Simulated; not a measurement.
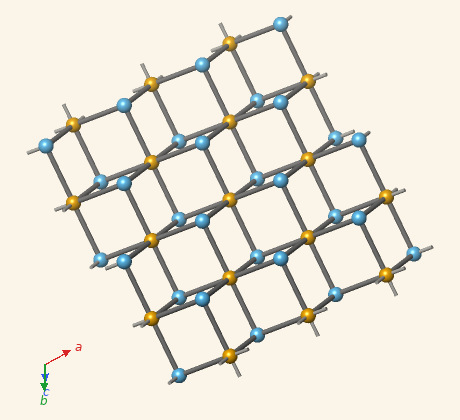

The net above was derived from one of the structures below (computed or model cells, partly hypothetical) by pruning terminal atoms and folding two-connected atoms into edges (only the bonds listed count; of a layer or chain structure one layer or chain is shown).

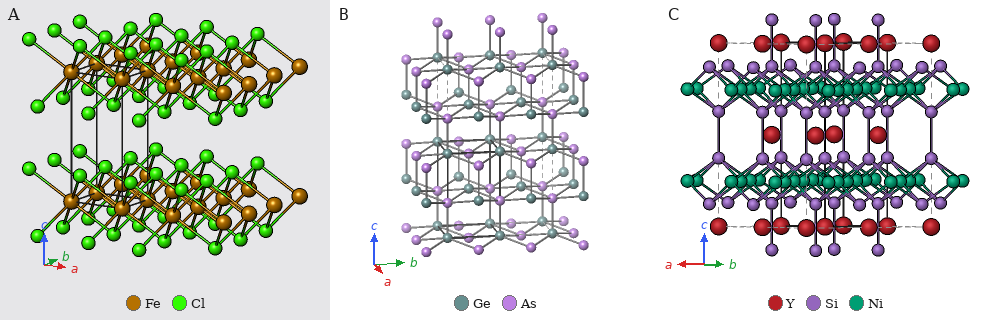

A: FeCl2 (bonds: Cl–Fe below 2.8 Å)
B: GeAs (bonds: As–Ge below 3 Å)
C: YSi₂Ni₂ (bonds: Ni–Si below 2.6 Å and Si–Si below 2.7 Å)
All are geometries used in or obtained from electronic-structure calculations.

Which structure gives this net?

A, FeCl2: a binodal (3,6)-connected, two-periodic (layers) net; Cl is a 3-connected node; Fe is a 6-connected node, in the ratio 2:1. It is the kgd net, known from the layers of CdI2 (1T type). The others give a uninodal 5-connected, three-periodic net (B) and a binodal (4,5)-connected, three-periodic net (C).

Cost: 3 timed runs behind this (inputs of 2 to 5 atoms) needed 3.3 to 5.4 min of wall time each, on one thread of Arm Neoverse V1 (where recorded). Some hosts were shared with other jobs. The program was a development build.
